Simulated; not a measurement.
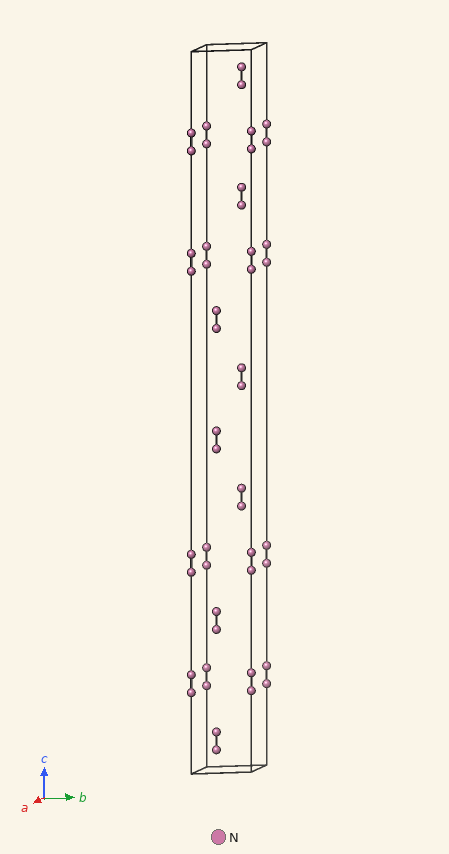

View slightly off an axis, drawn as a ball-and-stick model. The frame is the conventional unit cell; atoms at its boundary are shown with their periodic copies.

Contacts drawn as bonds: N–N up to 1.65 Å (cut-off distances).

The composition is N.

How many neighbours does N have, and of what kind?

One N.

Describe the connectivity.

The bonds build separate N2 groups.

The structure was taken from a structure listed in the Materials Project. The cell was then strained or its atoms displaced on purpose. It was run through an electronic-structure code as a DFT input.

Timing: a run of the PBE+D3(BJ) single point behind this (8 atoms in its input) took 4.3 s on 2 threads of Arm Neoverse V1, with a peak memory of 0.46 GiB. The host was shared with other jobs. The program was a development build.
